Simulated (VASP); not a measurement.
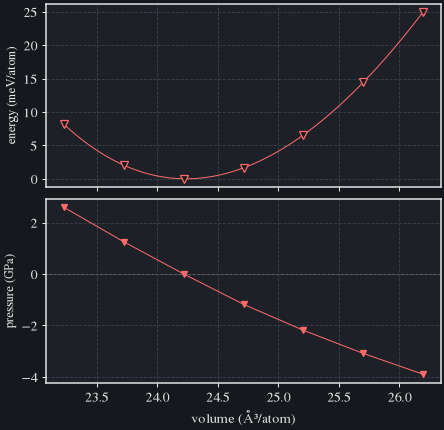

The plot gives the computed energy and pressure against volume for NdAs, space group P4/mmm (No. 123).

Cell as given: a = 3.884 Å, b = 3.884 Å, c = 3.277 Å, α = 90.00°, β = 90.00°, γ = 90.00°; 2 atoms.

Computed with VASP 6.6.1: plane-wave DFT, collinear spins; energies at scaled volumes of the given cell, shape and fractions fixed, counted from the fit's minimum, third-order Birch-Murnaghan fit. Level: PBE, collinear spin.

k mesh 7×7×8; occupations Fermi–Dirac; smearing width 0.05 eV; potentials VASP PAW PBE potentials, recommended; wave cutoff 520 eV.

> Give the fitted equation-of-state parameters.

A third-order Birch–Murnaghan fit gives V0 = 24.24 Å³/atom, B0 = 58 GPa and B′ = 4.3.

> Read off the course of the pressure.

It falls from 2.59 GPa at volume 23.23 Å³/atom to −3.90 GPa at 26.20 Å³/atom, and changes sign near 24.22 Å³/atom.

Keep in mind: may lie on a higher state; the atomic fractions, and in a volume scan the shape, are frozen while scaling, which makes layered, chain and framework solids too stiff.

The computed values:

```json
{"volume (Å³/atom)": "23.23", "energy (meV/atom)": "8.14", "pressure (GPa)": "2.59"}
{"volume (Å³/atom)": "23.72", "energy (meV/atom)": "2.04", "pressure (GPa)": "1.25"}
{"volume (Å³/atom)": "24.22", "energy (meV/atom)": "0.00", "pressure (GPa)": "0.00"}
{"volume (Å³/atom)": "24.71", "energy (meV/atom)": "1.63", "pressure (GPa)": "-1.18"}
{"volume (Å³/atom)": "25.21", "energy (meV/atom)": "6.57", "pressure (GPa)": "-2.19"}
{"volume (Å³/atom)": "25.70", "energy (meV/atom)": "14.45", "pressure (GPa)": "-3.09"}
{"volume (Å³/atom)": "26.20", "energy (meV/atom)": "24.98", "pressure (GPa)": "-3.90"}
```

Wall-clock times with 2 atoms in the input: PBE equation of state (7 runs), 63 s to 11 min each; PBE single point, 1.9 min. They ran on one MPI rank of Intel Xeon 6975P-C (Granite Rapids). Launch command: `mpirun -np 1 vasp_std > vasp.out`. This isn't a like-for-like benchmark. The hosts were shared with other jobs.
